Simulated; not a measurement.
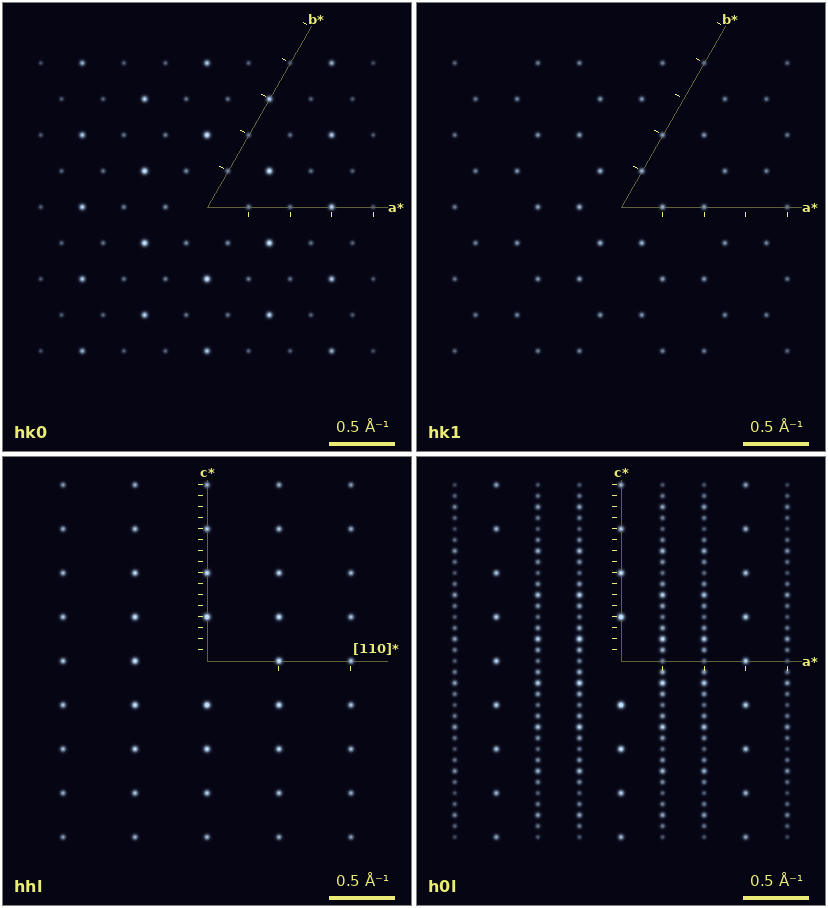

Four undistorted layers of reciprocal space, calculated for a single crystal (X-rays, kinematic |F|², B = 0.5 Å²). Tick marks count the reciprocal lattice steps of the conventional cell along each axis.

The compound is Pb. Structure: the end point of a relaxation with DFT PBE, scalar-relativistic, plane waves, PAW.

What cell do the layers give?

Answer. a* = 0.324, b* = 0.324, c* = 0.086 Å⁻¹, γ* = 60°; the cell is hexagonal with a = 3.56 Å, c = 11.64 Å (hexagonal axes).

List the systematic absences.

Answer. Reflections are present only under these conditions. hkl: no condition; hk0: no condition; h0l: no condition; hhl: l = 2n; 00l: l = 2n. The lattice is primitive (P). Further gaps, such as 0 3 1, 3 0 1, 3 0 3, come from atoms on special positions, not from the group's general conditions. A few very weak reflections are below the display threshold.

Which space groups fit?

Answer. The intensities have Laue symmetry 6/mmm (the hk0 layer shows 6mm, hk1 shows 6mm). With these conditions the candidates are P6_3mc (No. 186), P-62c (No. 190), P6_3/mmc (No. 194). Diffraction geometry alone does not choose among them; the structure has P6_3/mmc.

The PBE cell relaxation behind this (4 atoms in its input) took 40 s of wall time on one thread (processor not recorded). The program was a development build.
